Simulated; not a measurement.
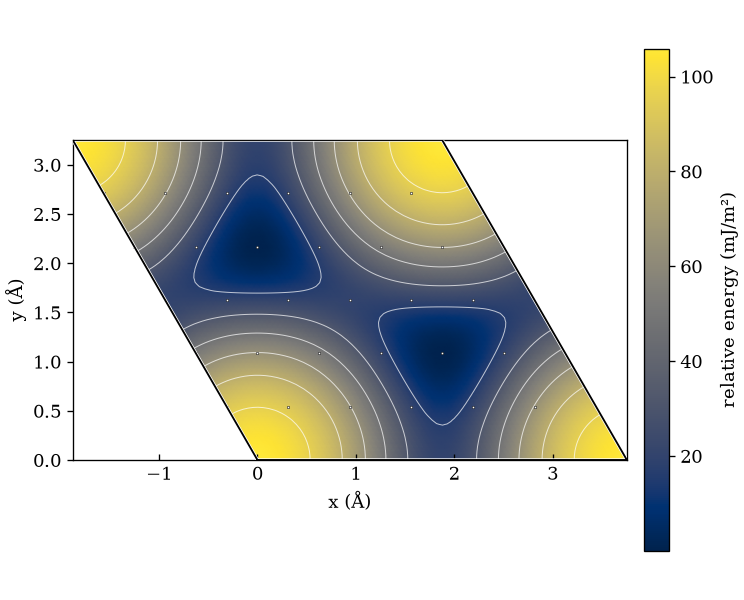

A bilayer of two ZrSe₂ sheets (1T type), the upper one turned by 180 degrees about the normal (6 atoms in the cell). The upper layer of a bilayer is slid over the lower one; relaxed at each slide: the heights of all atoms; the origin of the map has Se4 above Se3. Places are given modulo a cell vector. The map is drawn in real space over the plane of the slide. The scan uses a 6 × 6 grid; 7 points were computed and 29 follow by symmetry. Energies are in mJ/m², from the lowest grid point. Level of theory: DFT PBE+D3(BJ), scalar-relativistic, plane waves, PAW. Settings: cutoff 420 eV, k-mesh 9×9×1, gaussian smearing 0.05 eV, no spin polarisation.

In the figure: a smooth colour map with a few white contour lines, dots at the grid points, the outline of one cell of the plane. Between grid points the surface is interpolated.

The lowest grid point is at (2/6, 4/6) of the cell vectors; the map holds 2 wells of about this depth. The highest grid point, (0/6, 0/6) of the cell vectors, lies 106 mJ/m² above the lowest. On the interpolated surface the easiest way out of the lowest well to a well of about the same depth near (4/6, 2/6) of the cell vectors passes a barrier of about 20 mJ/m². Facing atoms of the upper layer at the lowest point: Se above Se of a deeper plane, the Zr behind them above Se; at the highest: Se above Se, the Zr behind them above Zr. The relaxed distance between the facing planes is 2.97 Å at the lowest and 3.46 Å at the highest point.

The upper layer is now not turned; all else is set up alike.

What will the new map look like?

The lowest place stays at (2/6, 4/6) of the cell vectors. The span from the lowest to the highest grid point grows from 106 to 142 mJ/m². In the new map: facing atoms of the upper layer at the lowest point: Se above Se of a deeper plane, the Zr behind them above Zr; at the highest: Se above Se, the Zr behind them above Se. The relaxed distance between the facing planes is 2.87 Å at the lowest and 3.46 Å at the highest point.

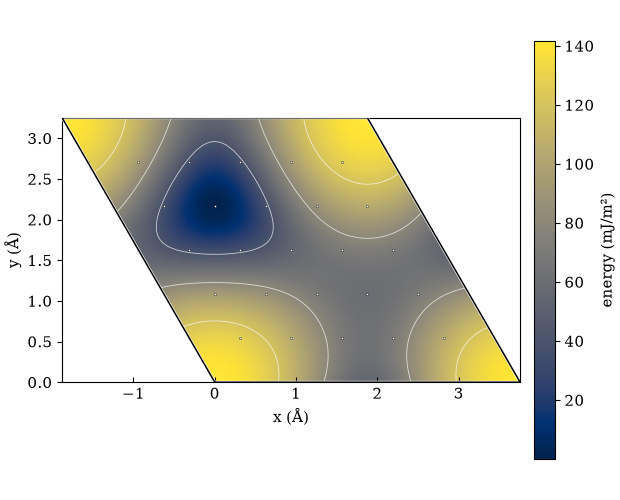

The map after the change, on a colour scale of its own. The picture shows a smooth colour map with a few white contour lines, dots at the grid points, the outline of one cell of the plane. Between grid points the surface is interpolated.

PAW datasets: the set soft_1.

Of two timed runs behind this (inputs of 6 atoms), the shorter needed 41 min of wall time and the longer 52 min, on one thread of Arm Neoverse N1 or Arm Neoverse V1. Launch command: `dft run input.yaml --threads 1 --pin off --max-ram 3072MiB --backend cpu --events-out ev --progress --plain --runs-dir out`. The hosts were shared, so the times are rough. The program was a development build.
